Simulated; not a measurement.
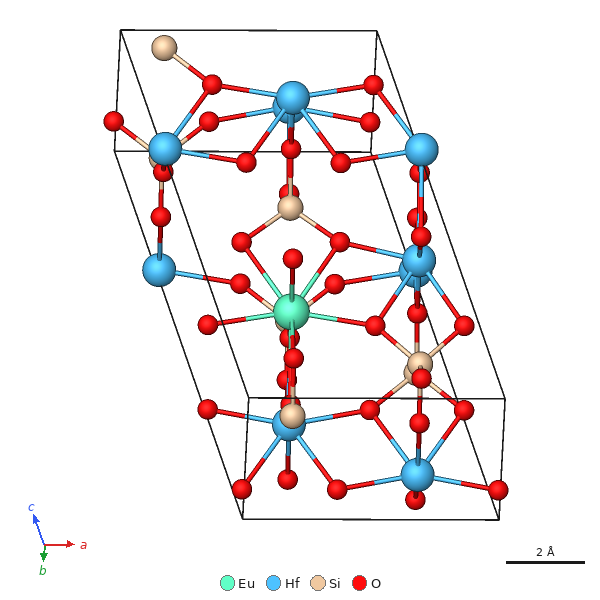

A ball-and-stick rendering, viewed from a general direction. The wireframe shows the supercell. The host is HfSiO₄, in a cell of 36 sites, and the cell is neutral.

**What kind of defect was put in?**

Europium on a hafnium site (a substitutional impurity). It is bonded to eight O at about 2.2 to 2.4 Å. Some metal-metal contacts may not be counted.

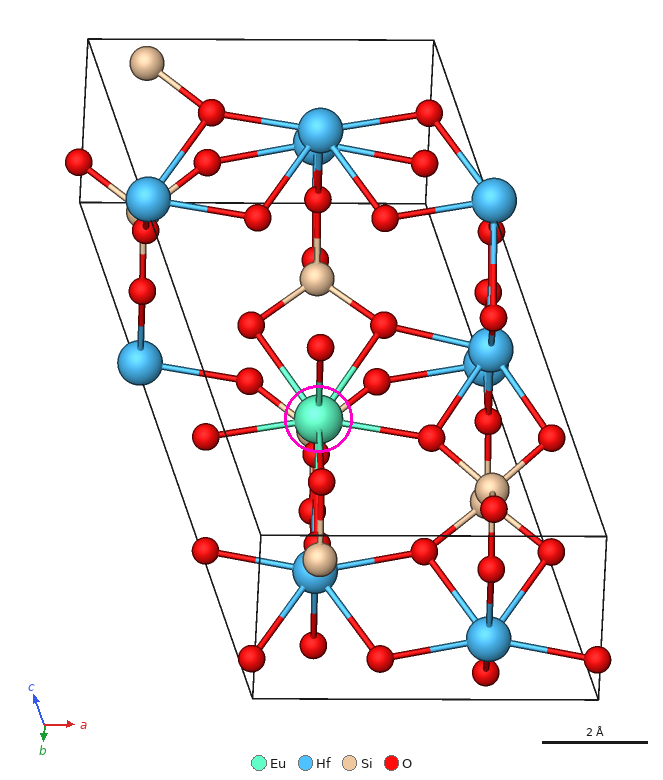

The same cell with a ring at the defect's site.

The atoms were relaxed in the host's cell with DFT PBE+U, scalar-relativistic, plane waves, PAW.

Timing: the PBE+U relaxation behind this (36 atoms in its input) needed 4.7 min of wall time on 8 threads of Arm Neoverse N1, with a peak memory of 3.4 GiB. The machine was shared, and the program was a development build.
